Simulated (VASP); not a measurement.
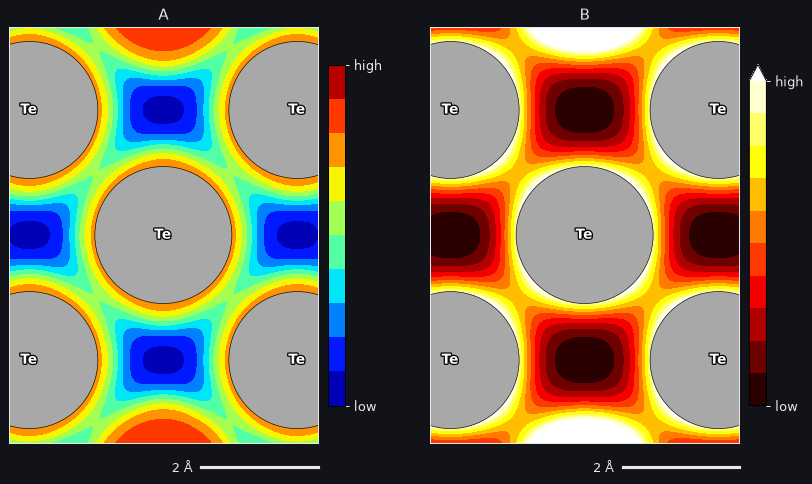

Te: 2 fields on the (101) plane of the conventional cell, with unlabelled colour scales. Grey discs cover the atomic cores.

Space group R-3m; a structure from a database of computed crystals, not necessarily the ambient phase; computed pressure about 3 GPa in this cell.

Level of theory: Kohn-Sham DFT of a periodic cell, PBE, VASP PAW PBE potentials, recommended in VASP 6.6.1.

Match the panels to the quantities (electron localisation function and valence pseudo-density).

Answer. Panel A: electron localisation function. Panel B: valence pseudo-density. From the grid: Te–Te (3.15 Å): ρ at the midpoint is about 0.24 e/Å³; the ELF is about 0.50 at the midpoint.

The PBE single point behind this needed 4.2 s of wall time on one MPI rank of Intel Xeon 6975P-C (Granite Rapids). Command: `mpirun -np 1 vasp_std > vasp.out`. The host was shared with other jobs.
